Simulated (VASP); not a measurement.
System: wurtzite GaN, space group P6_3mc, 4 atoms in the cell.

```xyz
4
Lattice="3.1807 0.0000 0.0000 -1.5903 2.7545 0.0000 0.0000 0.0000 5.1815" Properties=species:S:1:pos:R:3 pbc="T T T"
Ga    1.5904    0.9182    2.5864
Ga    0.0000    1.8364    5.1771
N     1.5904    0.9182    4.5382
N     0.0000    1.8364    1.9474
```

Method: r2SCAN, VASP PAW PBE potentials, release 64 (Ga_d, N), no spin polarisation, no spin-orbit coupling, 12×12×6 k mesh, 520 eV cutoff, Gaussian smearing of 0.02 eV (VASP).

Predict the main features of the band structure and density of states. The path is Γ–M–K–Γ–A–L–H–A|L–M|K–H.

The material is gapped. The gap along this path is 2.36 eV and direct: both edges lie at Γ. Two bands meet at the valence-band top at Γ: it is doubly degenerate (spin aside). The next level lies only 0.04 eV lower. The direct gaps are 8.40 eV at K, 5.33 eV at A and 2.36 eV at Γ. Within the window shown, the tallest peak of the filled states lies 1.7 eV under the valence-band top, at about 3.2 states per eV and cell.

The PAW data sets were made with another functional. LDA, GGA and most meta-GGA functionals understate gaps. The cell was derived from a database entry in an earlier step, so it needn't be the measured one.

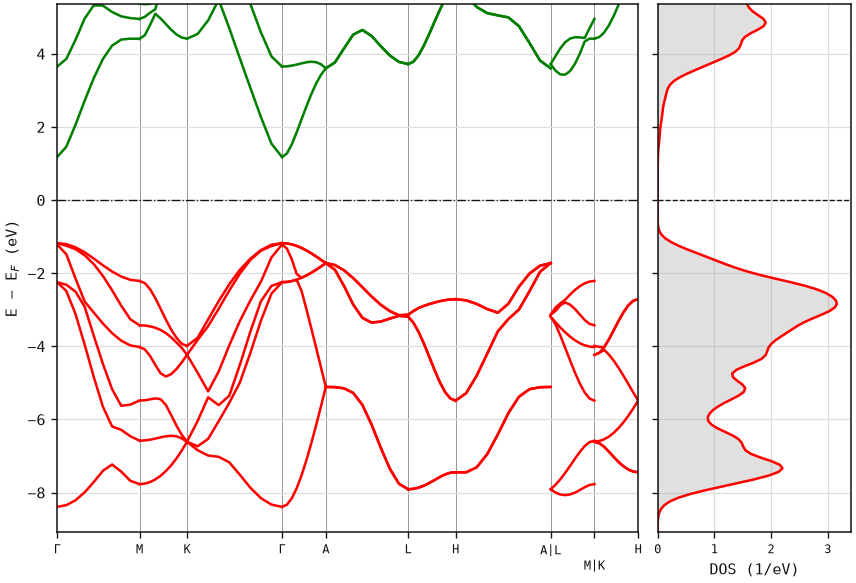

Band structure and density of states. Energies are counted from the Fermi level, put mid-gap where there is a gap. The DOS curve is built from the levels of the k mesh with Gaussians 0.55 eV wide, which also blur the band edges; ripples of that width can come from the mesh.

The r2SCAN band structure behind this (4 atoms in its input) took 12 min (wall time) on one MPI rank of Intel Xeon Platinum 8559C (Emerald Rapids). Launch command: `mpirun -np 1 vasp_std > vasp.out`. The host was shared with other jobs.
